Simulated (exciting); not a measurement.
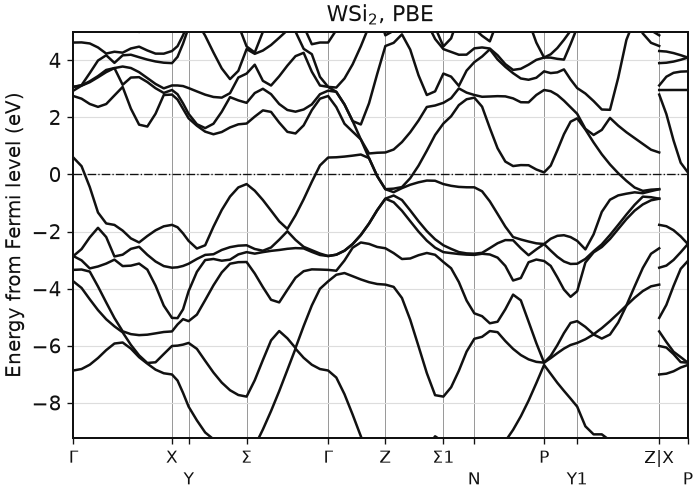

Band structure. Energies are counted from the Fermi level.

> Which Bravais lattice do the labels of the path belong to?

A body-centred tetragonal lattice: the path Γ–X–Y–Σ–Γ–Z–Σ1–N–P–Y1–Z|X–P runs through the special points of its Brillouin zone.

System: WSi₂, space group I4/mmm (No. 139), 3 atoms in the primitive cell.

```
W Si
1.0
    -1.60690    1.60690    3.91495
     1.60690   -1.60690    3.91495
     1.60690    1.60690   -3.91495
W Si
1 2
Direct
  0.00000 0.00000 0.00000
  0.66530 0.66530 0.00000
  0.33470 0.33470 0.00000
```

Level of theory: PBE, all-electron LAPW+lo, shipped species files, valence relativity iora*, no spin polarisation, no spin-orbit coupling, 12×12×12 k mesh, Fermi-Dirac smearing of 0.05 eV; code exciting sodium.

> Does this material conduct, going by its bands?

A metal: 2 bands cross the Fermi level along this path.

> Which levels at N lie nearest to the Fermi level?

At N the nearest levels lie 0.45 eV below and 2.69 eV above the Fermi level.

Spin-orbit coupling is left out, which matters for W. Bands are joined in order of energy, so crossings between the computed points show as kinks or gaps. In reduced coordinates of the cell that was run, X is (0, 0, 0.5), Y is (−0.084, 0.084, 0.5), Σ is (−0.292, 0.292, 0.292), Z is (0.5, 0.5, −0.5), Σ1 is (0.292, 0.708, −0.292), N is (0, 0.5, 0), P is (0.25, 0.25, 0.25) and Y1 is (0.5, 0.5, −0.084).

Run time: the PBE band structure behind this (3 atoms in its input) took 8.4 min of wall time on one thread of Arm Neoverse V2. The command was `OMP_NUM_THREADS=1 exciting_smp`. The host was shared with other jobs.
